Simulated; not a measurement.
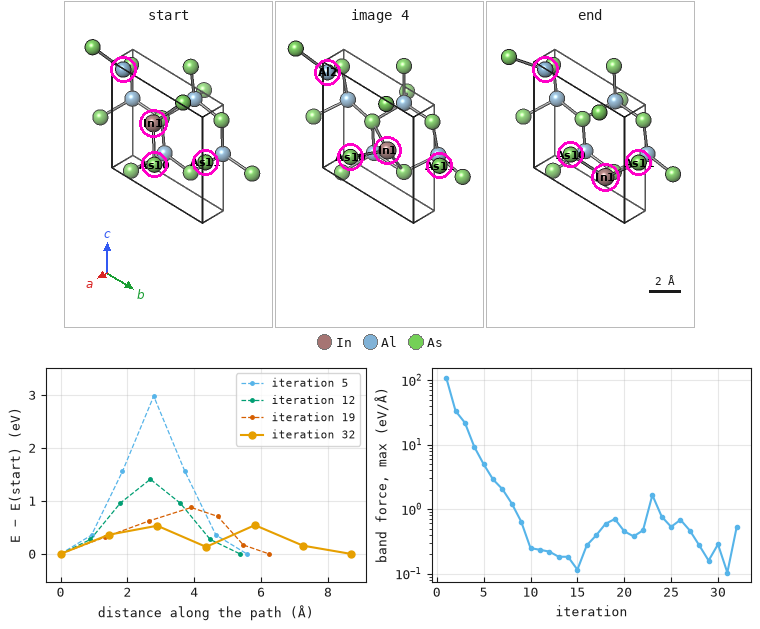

A nudged-elastic-band calculation for a defect cell of composition Al₄InAs₆ (11 atoms in the cell). Images are numbered from 0 (start) to 6 (end). The plot follows the band through its iterations. Style: ball-and-stick. Shown: the simulation cell (origin moved), slightly off an axis. The atoms that move most are ringed. Bonds to atoms that aren't drawn are left out.

Computed with DFT PBE, scalar-relativistic, plane waves, PAW.

Input
```yaml
crystal:
  lattice:
    - [0.0, 0.0, -6.6411715163]
    - [6.0624807896, 3.5001749158, 0.0]
    - [0.0, -7.0003498317, 0.0]
  atoms:
    - { symbol: In, position: [1.0050119148, 0.3333333333, 0.3333333333] }
    - { symbol: Al, position: [1.0000977382, 1.0, 0.6666666667] }
    - { symbol: Al, position: [0.4976170252, 0.672511176, 0.6806746456] }
    - { symbol: Al, position: [0.4976170252, 0.3414968029, 0.9941554906] }
    - { symbol: Al, position: [0.4976170252, 0.9859920211, 0.3251698638] }
    - { symbol: As, position: [0.5985233508, 0.3333333333, 0.3333333333] }
    - { symbol: As, position: [0.6259313812, 1.0, 0.6666666667] }
    - { symbol: As, position: [0.6526419008, 0.6666666667, 0.0], spin: 0.24 }
    - { symbol: As, position: [0.1232125863, 0.6905633641, 0.7295258894] }
    - { symbol: As, position: [0.1232125863, 0.3722958586, 0.9761033026] }
    - { symbol: As, position: [0.1232125863, 0.9371407773, 0.294370808] }
basis:
  ecutwfc: 420
  xc_grid: 2
kpoints:
  mp_grid: { grid: [2, 3, 3], shift: [0.5, 0.0, 0.0] }
hamiltonian:
  xc: pbe
scf:
  occupations: { method: gaussian, width: 0.02 }
output:
  forces: true
magnetization:
  spin_polarized: true
neb:
  images: 5
  f_tol: 0.05
  max_iterations: 70
  order_check: false
  final_atoms:
    - { symbol: In, position: [1.0050118844, 0.6666666667, 0.0] }
    - { symbol: Al, position: [1.0000978402, 1.0, 0.6666666667] }
    - { symbol: Al, position: [0.4976170745, 0.6585033164, 0.6526588274] }
    - { symbol: Al, position: [0.4976170745, 0.3274888443, 1.0081633503] }
    - { symbol: Al, position: [0.4976170745, 1.0140078393, 0.3391778223] }
    - { symbol: As, position: [0.6526415761, 0.3333333333, 0.3333333333] }
    - { symbol: As, position: [0.6259315839, 1.0, 0.6666666667] }
    - { symbol: As, position: [0.5985234446, 0.6666666667, 0.0] }
    - { symbol: As, position: [0.1232125225, 0.6277039453, 0.6038073745] }
    - { symbol: As, position: [0.1232125225, 0.3094367625, 1.0389627214] }
    - { symbol: As, position: [0.1232125225, 1.0628592922, 0.3572299041] }
```

Launched with:
```bash
dft run input.yaml --threads 4 --pin off --max-ram 10240MiB --backend cpu --events-out ev --progress --plain --runs-dir out
```

Judge this run.

Answer. The result isn't final. The run hit its time limit after 32 iterations, unconverged. The largest component of the band force went from 110 to 0.53 eV/Å. The barrier read from it is provisional, though the highest image hardly moved in the last two iterations. The first iteration put the highest image at 40.71 eV. The two ends have the same energy, and the highest point, image 4, lies 0.54 eV above the start. The profile has 2 maxima (images 2, 4) with a dip at image 3 (+0.13 eV), which on an unconverged band is provisional.

Limits of the set-up: the periodic images lie only 6.6 Å apart, so the values are limited by the cell's size.

Timing: a run of the PBE path search behind this (11 atoms in its input) was stopped at its time limit after 79 min of wall time on 4 threads of Arm Neoverse V1, with a peak memory of 3 GiB. The host was shared with other jobs. The program was a development build.
